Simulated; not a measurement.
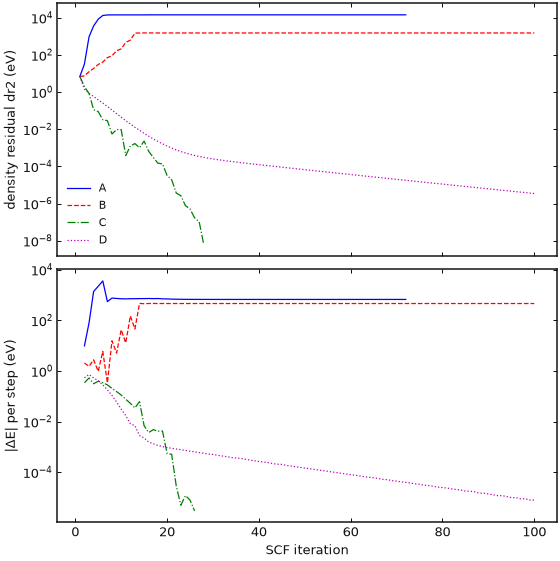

Several SCF runs on one cell, each with SCF settings of its own.
V2O3 (C2/c, 10 atoms in the cell); DFT, LDA+U, PAW, plane waves, scalar-relativistic; cutoff 420 eV, 5×5×4 k-mesh, Gaussian smearing of 0.03 eV, collinear spins, U = 4 eV on V d.

A: linear mixing, beta 0.9, no preconditioner
B: linear mixing, beta 0.5, no preconditioner
C: default SCF settings
D: linear mixing, beta 0.4, Kerker

### Which runs converged, and in how many iterations?

Run C converged in 28 iterations. Run A was cut off by the time limit at iteration 72 (the residual grew by about 3 orders of magnitude and ended in a two-step oscillation). Run B stopped unconverged after 100 (the residual grew by about 2 orders of magnitude and ended in a two-step oscillation). Run D stopped unconverged after 100 (slow but unfinished convergence).

Time and hardware: 4 timed runs behind this (inputs of 10 atoms; 3 unconverged or failed) lasted 42 s to 12 min of wall time each, on 2 threads of Arm Neoverse V1. The hosts were shared, so the times are rough. The program was a development build.
